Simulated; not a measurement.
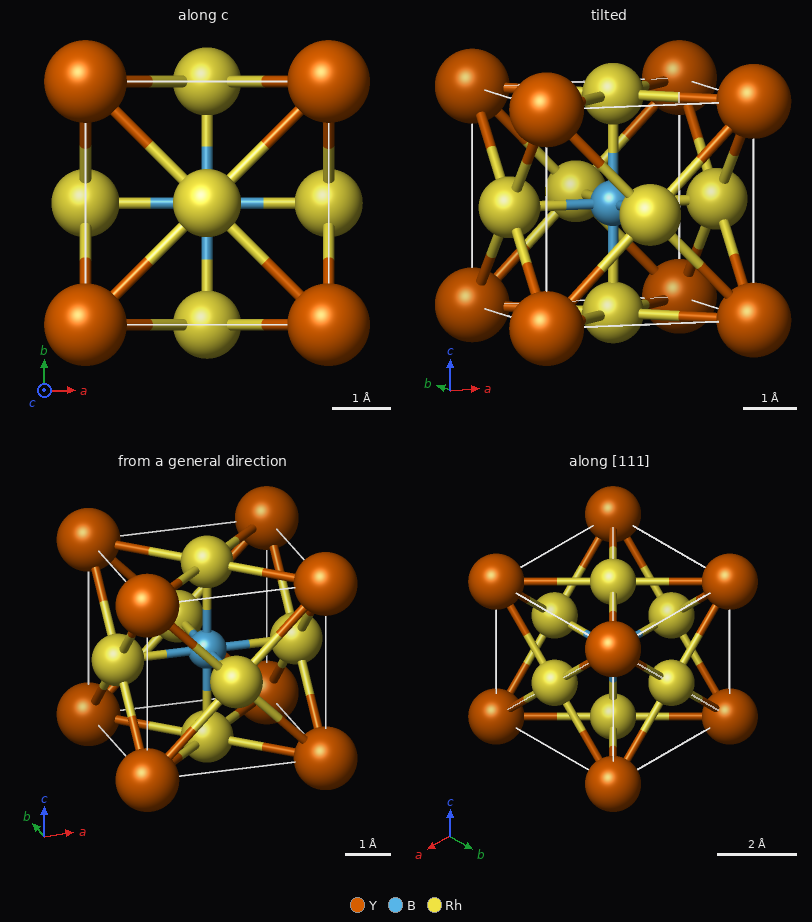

We look at a ball-and-stick model of the crystal along the c axis, slightly off an axis, from a general direction and along [111]. The lines enclose the conventional unit cell; boundary atoms appear with their images.

Pairs joined by sticks: B–Rh up to 2.65 Å, Rh–Y up to 3.42 Å (cut-off distances).

**Work out the formula from the picture.**

YBRh3. The cell holds 1 Y, 1 B, 3 Rh, counting shared atoms by their share.

**Name the structure type.**

Cubic antiperovskite.

**Which atoms are bonded to B?**

Six Rh in an octahedral arrangement at about 2.1 Å.

**Is the bonded network molecular, chain-like, layered or three-dimensional?**

The bonds build a three-dimensional framework.

Its origin is a structure as deposited in the Crystallography Open Database. Relaxation method: DFT PBE, scalar-relativistic, plane waves, PAW.

Cost: the PBE cell relaxation behind this (5 atoms in its input) took 22 s (wall time) on one thread of Arm Neoverse V1, with a peak memory of 0.43 GiB. The host was shared with other jobs. The program was a development build.
